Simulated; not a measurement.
System: HgPd, space group P4/mmm (No. 123).

Structure:
```cif
data_structure
_symmetry_space_group_name_H-M 'P 1'
_symmetry_Int_Tables_number 1
_cell_length_a 3.0704
_cell_length_b 3.0704
_cell_length_c 3.8169
_cell_angle_alpha 90.000
_cell_angle_beta 90.000
_cell_angle_gamma 90.000
_cell_volume 35.98
loop_
_atom_site_label
_atom_site_type_symbol
_atom_site_fract_x
_atom_site_fract_y
_atom_site_fract_z
_atom_site_occupancy
Hg1 Hg 0.00000 0.00000 0.00000 1
Pd1 Pd 0.50000 0.50000 0.50000 1
```

Method: volume, enthalpy and cell of a crystal along a series of hydrostatic pressures at zero temperature, keeping its symmetry; changes are against the given cell; the k mesh follows the cell and the gap; plane waves with PAW datasets, Γ-centred k mesh. Level: PBE, no spin polarisation.

| setting | value |
| --- | --- |
| wave cutoff | 420 eV |
| occupations | Gaussian |
| k mesh at zero pressure | 14×14×12 |
| smearing width at zero pressure | 0.1 eV |

The change of b equals the change of a.

Describe the result: the volume change and change of a against applied pressure. The applied pressure takes the values −3, 0, 3, 8, 15, 30, 60 GPa.

The volume change falls from 2.87 % at applied pressure −3 GPa to −22.27 % at 60 GPa. The change of a falls from 0.95 % at applied pressure −3 GPa to −8.15 % at 60 GPa. The solid is metallic at every point.

```tsv
applied pressure (GPa)	volume change (%)	change of a (%)
-3	2.87	0.95
0	0.00	0.00
3	-2.38	-0.81
8	-5.66	-1.95
15	-9.29	-3.22
30	-14.95	-5.28
60	-22.27	-8.15
```

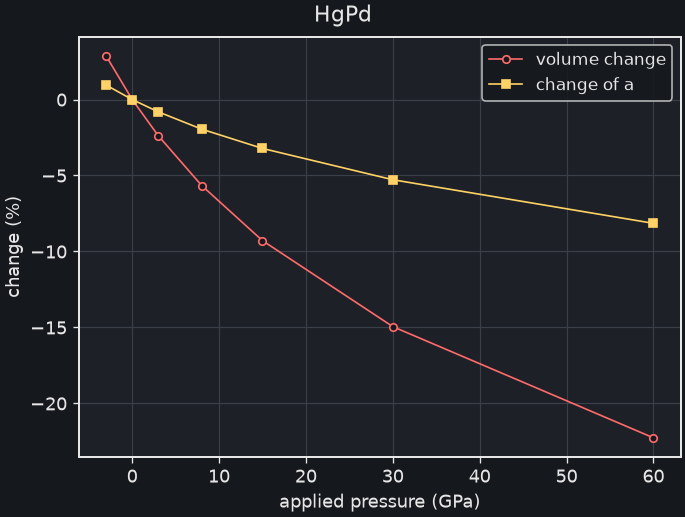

Limits of the calculation: far from the equilibrium volume.

Time and hardware: 7 timed runs behind this (inputs of 2 atoms) needed 20 to 47 s of wall time each (median 32 s), on one thread (processor not recorded). Of these: PBE cell relaxation, 47 s. The program was a development build.
